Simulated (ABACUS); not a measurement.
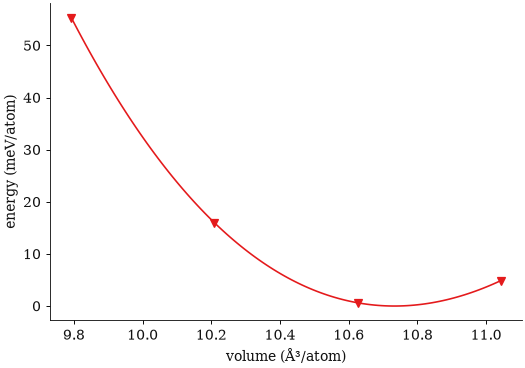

The picture above shows the energy against volume for AlN, space group F-43m (No. 216).

The given structure:
```yaml
crystal:
  lattice:
    - [0.00000, 2.18399, 2.18399]
    - [2.18399, 0.00000, 2.18399]
    - [2.18399, 2.18399, 0.00000]
  atoms:
    - { symbol: Al, position: [0.00000, 0.00000, 0.00000] }
    - { symbol: N, position: [0.25000, 0.25000, 0.25000] }
```

Computed with ABACUS 3.10.1: DFT in plane waves or numerical atomic orbitals with pseudopotentials, no spin polarisation; energies at scaled volumes of the given cell, shape and fractions fixed, counted from the fit's minimum, third-order Birch-Murnaghan fit. Level: PBE.

- k mesh: 9×9×9
- occupations: Fermi–Dirac
- smearing width: 0.05 eV
- potentials: PseudoDojo NC SR 0.4.1 PBE standard
- wave cutoff: 1361 eV
- density cutoff: 5442 eV
- program settings: basis DZP

This calculation gives: equilibrium volume 10.73 Å³/atom and bulk modulus 184 GPa.

Now Al is replaced by B on all its sites, which gives BN in the same structure. The second calculation uses k mesh 13×13×13. How do these quantities change?

The equilibrium volume falls from 10.73 to 5.96 Å³/atom (−44 %) and the bulk modulus rises from 184 to 370 GPa (+101 %).

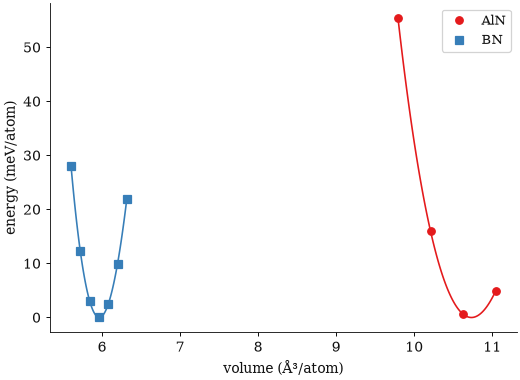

The two results together.

For both, limits of the calculation: home made orbitals.

V0 and the bulk modulus come from third-order Birch–Murnaghan fits.

Cost: 13 timed runs behind this (PBE equation of state; inputs of 2 atoms) needed 3.4 to 26 s of wall time each (median 3.7 s), on 4 MPI ranks of AMD EPYC 9R14 (Zen 4) or Intel Xeon Platinum 8581C (Emerald Rapids). Launch command: `OMP_NUM_THREADS=1 mpirun -np 4 abacus > log`. The hosts were shared with other jobs, which can slow a run.
